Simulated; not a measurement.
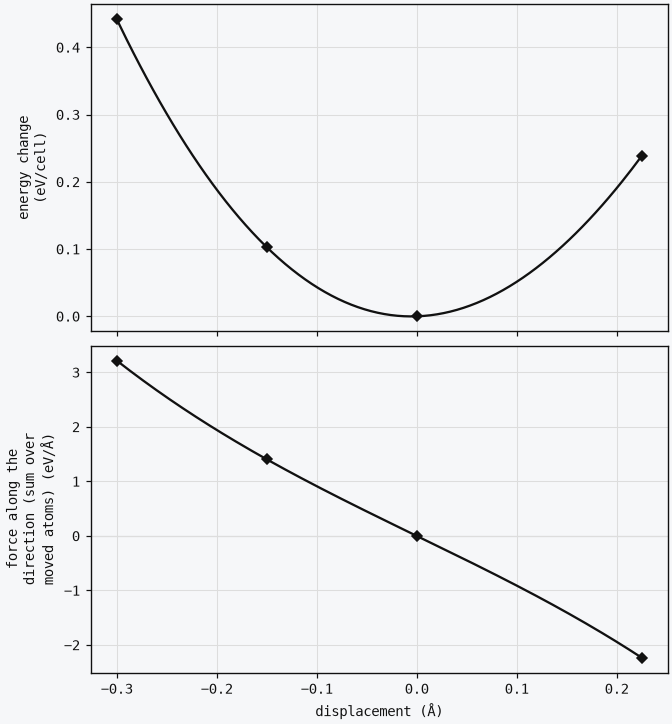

Computed with an electronic-structure code: all atoms of one element of a crystal moved along a line, all else fixed, by plane-wave density functional theory with PAW datasets, free energies less that of the undisturbed cell; scalar-relativistic. Level: PBE with D3(BJ), no spin polarisation.

wave cutoff 420 eV; k mesh 12×12×10; occupations Gaussian; smearing width 0.15 eV; k shift (0, 0, 0) (mesh steps); start relaxed; moved element Sn; direction (0.5774, 0.5774, 0.5774) (Cartesian unit vector).

The given structure:
```xyz
4
Lattice="3.8371 0.0000 0.0000 0.0000 3.8371 0.0000 0.0000 0.0000 4.7621" Properties=species:S:1:pos:R:3 pbc="T T T"
Sn    0.0000    1.9185    1.1584
Sn    1.9185    0.0000    3.6038
O     0.0000    0.0000    0.0000
O     1.9185    1.9185    0.0000
```

Energy change and force along the direction (sum over moved atoms) against displacement for SnO, space group P4/nmm (No. 129).

The energy rises on both sides of the starting structure, which is therefore the lowest of these points. The energy change is 0.4417 eV/cell at displacement −0.300 Å and 0.2385 eV/cell at 0.225 Å; the lowest computed point is at displacement 0.000 Å (0.0000 eV/cell), and no other minimum shows among the points. The force along the direction (sum over moved atoms) falls from 3.21 eV/Å at displacement −0.300 Å to −2.23 eV/Å at 0.225 Å, and changes sign near 0.00 Å.

Time and hardware: 4 of the runs behind this (PBE+D3(BJ) single point; inputs of 4 atoms) took 10 to 73 s of wall time each, on 1 to 2 threads of Arm Neoverse V1 or Arm Neoverse V2. Launch command of the longest: `dft run input.yaml --threads 1 --pin off --max-ram 2560MiB --backend cpu --events-out ev --progress --plain --runs-dir out`. The hosts were shared with other jobs. The program was a development build.
